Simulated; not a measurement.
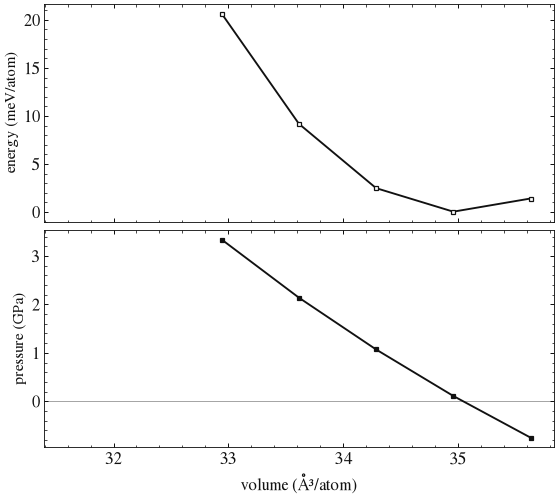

Plotted: energy and pressure against volume for Bi, space group P2/m (No. 10).

Cell as given: a = 3.238 Å, b = 3.222 Å, c = 6.444 Å, α = 90.00°, β = 90.72°, γ = 90.00°; 2 atoms.

How it was computed, with an electronic-structure code: plane-wave DFT, no spin polarisation; energies at scaled volumes of the given cell, shape and fractions fixed, counted from the fit's minimum, third-order Birch-Murnaghan fit. Level: PBE.

| setting | value |
| --- | --- |
| k mesh | 8×8×4 |
| occupations | Fermi–Dirac |
| smearing width | 0.05 eV |
| potentials | built-in PAW |
| wave cutoff | 420 eV |
| density cutoff | 1680 eV |

The points at volume 31.60 Å³/atom and 32.27 Å³/atom are left out of the plot. What values does the calculation give there?

```json
{"volume (Å³/atom)": "31.60", "energy (meV/atom)": "60.13", "pressure (GPa)": "6.17"}
{"volume (Å³/atom)": "32.27", "energy (meV/atom)": "37.42", "pressure (GPa)": "4.68"}
```

Note: spin-orbit coupling left out, heavy elements; the atomic fractions, and in a volume scan the shape, are frozen while scaling, which makes layered, chain and framework solids too stiff.

Run time: the PBE equation of state behind this (2 atoms in its input) needed 23 s of wall time on 2 threads of Intel Xeon at 2.7 GHz. The host was shared with other jobs. The program was a development build.
